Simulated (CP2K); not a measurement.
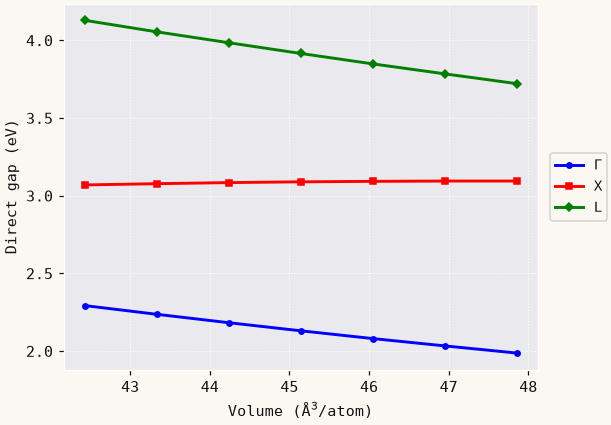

Direct gap at each named k point.

System: antifluorite-type K2Te, space group Fm-3m (No. 225), 3 atoms in the primitive cell. The cell is scaled uniformly. Level of theory: PBEsol, POTENTIAL_UZH Te GTH-PBE-q6, K GTH-PBE-q9; TZVP-MOLOPT-PBE-GTH basis, no spin polarisation, no spin-orbit coupling, 6×6×6 k mesh, Fermi-Dirac smearing of 0.1 eV; code CP2K 2026.2.

> How does each gap move from 42.44 Å³/atom to 47.85 Å³/atom?

Γ falls by 0.30 eV, X stays within 0.03 eV and L falls by 0.41 eV.

> What are the deformation potentials dE/d ln V?

Straight lines against ln V have slopes of −2.5 eV at Γ, +0.2 eV at X and −3.4 eV at L.

The values:
| volume | Γ (eV) | X (eV) | L (eV) |
| --- | --- | --- | --- |
| 42.44 Å³/atom | 2.29 | 3.07 | 4.13 |
| 43.34 Å³/atom | 2.24 | 3.08 | 4.05 |
| 44.24 Å³/atom | 2.18 | 3.08 | 3.98 |
| 45.15 Å³/atom | 2.13 | 3.09 | 3.92 |
| 46.05 Å³/atom | 2.08 | 3.09 | 3.85 |
| 46.95 Å³/atom | 2.03 | 3.09 | 3.78 |
| 47.85 Å³/atom | 1.99 | 3.09 | 3.72 |

The potentials were made for another functional. The basis of atomic orbitals isn't converged, which shifts gaps and empty levels. Spin-orbit coupling is left out, which matters for Te. LDA, GGA and most meta-GGA functionals understate gaps.

Timing: 7 timed runs behind this (PBEsol single point; inputs of 3 atoms) took 33 to 45 s of wall time each (median 37 s), on one thread of Intel Xeon Platinum 8488C (Sapphire Rapids). Launch command: `OMP_NUM_THREADS=1 cp2k.psmp -i k2te_eos.inp -o k2te_eos.out`. The hosts were shared with other jobs, which can slow a run.
